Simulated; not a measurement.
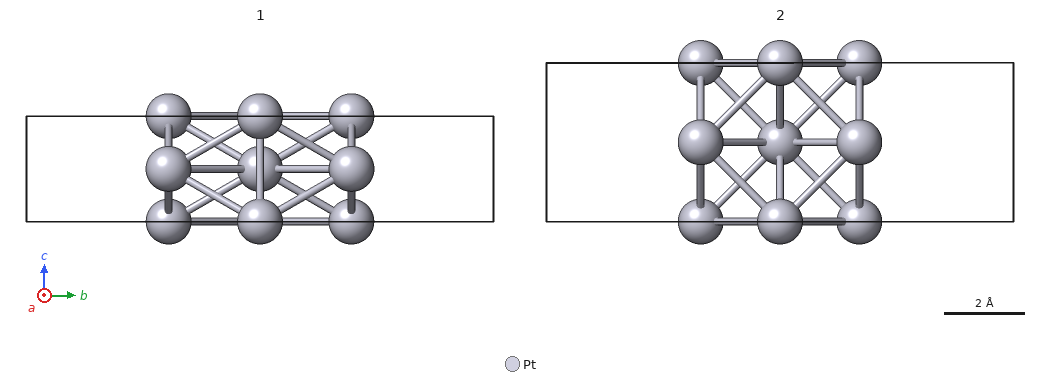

Two geometries of a wire of composition Pt, drawn at one scale. One is the start of a relaxation, the other its converged end. A ball-and-stick model of the cell of the calculation, with the vacuum cut short, seen along the a axis.

The calculation used DFT PBE, scalar-relativistic, plane waves, PAW. (plane-wave cutoff 420 eV; k-point mesh 1 × 1 × 14; occupations gaussian; smearing width 0.05 eV; no spin polarisation; cell relaxed at fixed a, b, alpha, beta, gamma; force threshold 0.02 eV/Å; at most 45 steps)

Question: Which of the two is the end point?

Answer: Structure 1 is the relaxed one. Case: wire along [0 0 1], 7 atoms a period. The atom that moves furthest relative to the centre of the atoms is a Pt atom (0.63 Å). Along the periodic axis the drawn cell goes c 3.970 → 2.637 Å (−33.6 %). Among the contacts that change: Pt–Pt 3.970 → 2.637 Å, Pt–Pt 2.807 → 3.763 Å, Pt–Pt 2.807 → 2.656 Å, Pt–Pt 2.807 → 2.946 Å. Bond angles that change, for instance: Pt–Pt–Pt 90.0° → 56.7°, Pt–Pt–Pt 90.0° → 58.3°, Pt–Pt–Pt 90.0° → 58.6°. Over 14 accepted moves (16 points after the start) the energy falls by 3.906 eV per cell of the calculation. The largest force component goes from 2.1 to 0.0069 eV/Å. The line search rejected the trial step at point 11 of the run, counted from 0. The SCF was repeated once at an unchanged geometry on a basis and grid sized afresh for the cell, which shifted the energy by 10.6 meV per cell of the calculation at most. Cost: 5.6 min on 4 threads of AMD EPYC 7R43 64-Core Processor (Zen 3), with other jobs on the host, peak memory 1.5 GiB.

Limits of the set-up: the k-point mesh may be coarse for a cell with partly filled bands.
